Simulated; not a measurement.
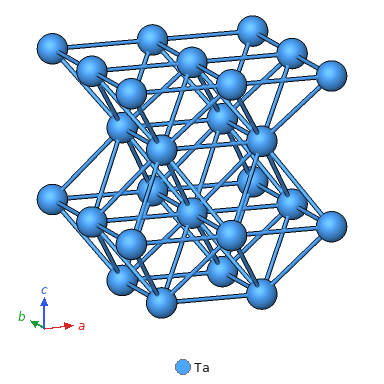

System: Al on a slab of content Ta. The picture shows the clean slab (repeated in the plane, vacuum cut away).

The given structure:
```
CELL_PARAMETERS angstrom
5.91370 0.00000 0.00000
0.00000 5.91370 0.00000
0.00000 0.00000 23.27240
ATOMIC_POSITIONS crystal
Ta 0.25000 0.25000 0.36524
Ta 0.25000 0.75000 0.36524
Ta 0.75000 0.25000 0.36524
Ta 0.75000 0.75000 0.36524
Ta 0.50000 0.50000 0.45508
Ta 0.50000 0.00000 0.45508
Ta 0.00000 0.50000 0.45508
Ta 0.00000 0.00000 0.45508
Ta 0.75000 0.75000 0.55043
Ta 0.75000 0.25000 0.55043
Ta 0.25000 0.75000 0.55043
Ta 0.25000 0.25000 0.55043
Ta 0.00000 0.00000 0.63771
Ta 0.00000 0.50000 0.63771
Ta 0.50000 0.00000 0.63771
Ta 0.50000 0.50000 0.63771
```

Input of one of the runs behind the figure:
```
crystal:
  lattice:
    - [5.9136804081, 0.0, 0.0]
    - [0.0, 5.9136804081, 0.0]
    - [0.0, 0.0, 25.2724052775]
  atoms:
    - { symbol: Ta, position: [0.25, 0.25, 0.3363352205] }
    - { symbol: Ta, position: [0.25, 0.75, 0.3363352205] }
    - { symbol: Ta, position: [0.75, 0.25, 0.3363352205] }
    - { symbol: Ta, position: [0.75, 0.75, 0.3363352205] }
    - { symbol: Ta, position: [0.5, 0.5, 0.4190658405] }
    - { symbol: Ta, position: [0.5, 0.0, 0.4190658405] }
    - { symbol: Ta, position: [0.0, 0.5, 0.4190658405] }
    - { symbol: Ta, position: [0.0, 0.0, 0.4190658405] }
    - { symbol: Ta, position: [0.75, 0.75, 0.5068712638] }
    - { symbol: Ta, position: [0.75, 0.25, 0.5068712638] }
    - { symbol: Ta, position: [0.25, 0.75, 0.5068712638] }
    - { symbol: Ta, position: [0.25, 0.25, 0.5068712638] }
    - { symbol: Ta, position: [0.0, 0.0, 0.5872399357] }
    - { symbol: Ta, position: [0.0, 0.5, 0.5872399357] }
    - { symbol: Ta, position: [0.5, 0.0, 0.5872399357] }
    - { symbol: Ta, position: [0.5, 0.5, 0.5872399357] }
    - { symbol: Al, position: [0.0, 0.0, 0.7027809762] }
basis:
  ecutwfc: 420
kpoints:
  mp_grid: { grid: [5, 5, 1] }
hamiltonian:
  xc: pbe
  dispersion: d3bj
scf:
  occupations: { method: gaussian, width: 0.1 }
output:
  forces: true
  eigenvalues: true
  write_density: true
  write_potential: true
  elf: true
  volumetric_format: npy
relax:
  adjacent_minimum: "off"
  f_tol: 0.03
  max_steps: 70
  constraints: [{ sites: [0, 1, 2, 3, 4, 5, 6, 7] }]
efield:
  axis: 3
  dipole_correction: true
  ramp_width: 0.04
```

Command:
```bash
dft run input.yaml --threads 2 --pin off --max-ram 5120MiB --backend cpu --events-out ev --progress --plain --runs-dir out
```

How it was computed, with an electronic-structure code: adsorption at several starting sites on a slab cut from the named crystal, one adsorbate a surface cell, the lower planes held, the adsorption energy counts from the clean slab and the free, spin-polarised adsorbate, negative where bound, plane waves with PAW datasets, Γ-centred k mesh. Level: PBE with D3(BJ), no spin polarisation.

```json
{"setting": "crystal formula", "value": "Ta"}
{"setting": "crystal space group number", "value": "225"}
{"setting": "Miller index h", "value": "1"}
{"setting": "Miller index k", "value": "0"}
{"setting": "Miller index l", "value": "0"}
{"setting": "top plane", "value": "Ta"}
{"setting": "bottom plane", "value": "Ta"}
{"setting": "planes", "value": "4"}
{"setting": "surface cell", "value": "(2, 2)"}
{"setting": "slab thickness as cut", "value": "6.27 Å"}
{"setting": "vacuum", "value": "17 Å"}
{"setting": "surface area", "value": "34.97 Å²"}
{"setting": "wave cutoff", "value": "420 eV"}
{"setting": "k mesh", "value": "5×5×1"}
{"setting": "occupations", "value": "Gaussian"}
{"setting": "smearing width", "value": "0.1 eV"}
{"setting": "boundary", "value": "dipole corrected"}
{"setting": "adsorbate", "value": "Al"}
```

Sites are named by a rule of distances and placed in fractions of the cell vectors a and b; the slab's top layers relax too; key: 1 = top site at (0.00, 0.00); 2 = bridge site at (0.00, 0.25).

Predict the adsorption energy of each starting site.

Among these starts the lowest is no. 2, at −3.000 eV; no. 1 is 0.174 eV higher.

| starting site | adsorption energy (eV) | height over highest slab atom (Å) | dipole change (e Å) |
| --- | --- | --- | --- |
| no. 1 | −2.826 | 2.557 | 0.095 |
| no. 2 | −3.000 | 2.306 | 0.049 |

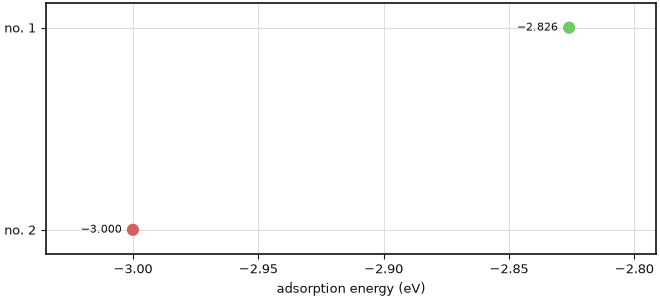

Keep in mind: xc potential rough in thin density.

Run times: of two of the runs behind this (PBE+D3(BJ) relaxation; inputs of 17 atoms), the shorter took 2.1 min of wall time and the longer 2.8 min, on 2 threads of Intel Xeon 6975P-C (Granite Rapids). The hosts were shared, and the program was a development build.
